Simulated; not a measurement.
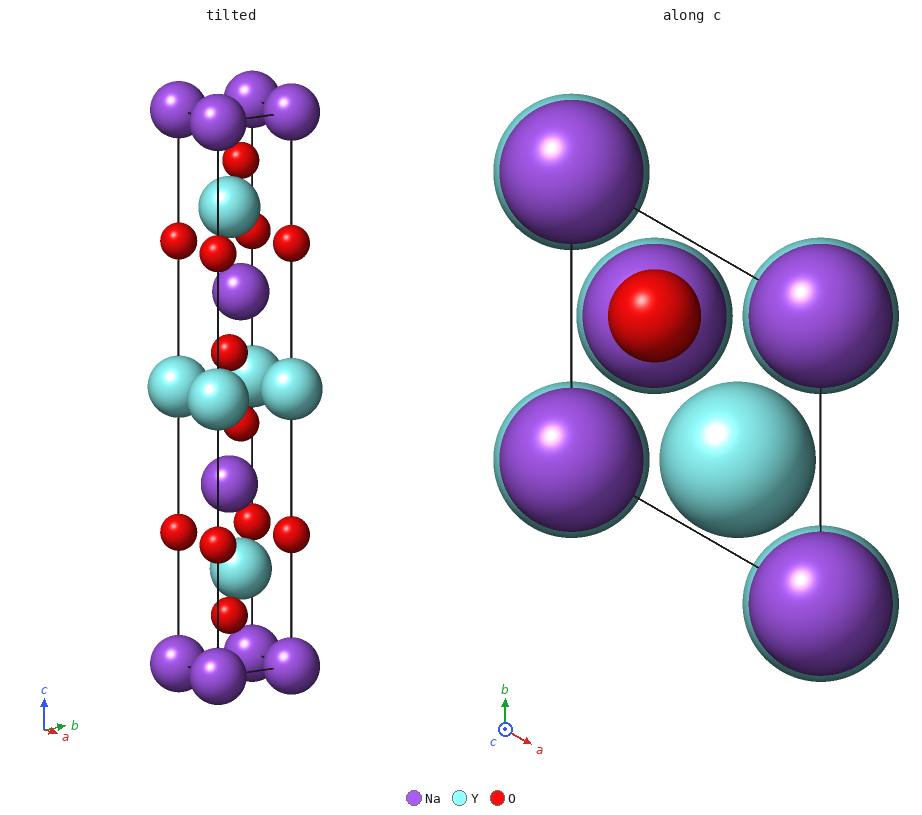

A spheres-only picture of a crystal structure, seen slightly off an axis and along the c axis. Thin lines show the conventional unit cell, with boundary atoms drawn in all their periodic places.

Question: Count the atoms and give the formula.

Answer: NaYO₂. The cell holds 3 Na, 3 Y, 6 O, counting shared atoms by their share.

Question: Identify the Bravais lattice.

Answer: Rhombohedral (trigonal R) lattice; the crystal system is trigonal.

Question: Identify the space group.

Answer: R-3m (No. 166), with Na on 3a, Y on 3b and O on 6c.

Question: What structure family is shown?

Answer: Α-NaFeO₂ type.

The initial geometry was a measured structure from the Crystallography Open Database, with elements exchanged, so it need not be a known form of the compound. Earlier steps of the study may have refined or changed the cell and positions. It was the input of a calculation with the program.

The run behind this (4 atoms in its input, 2 SCF iterations) took 5.4 s of wall time on one thread (processor not recorded). The program was a development build.
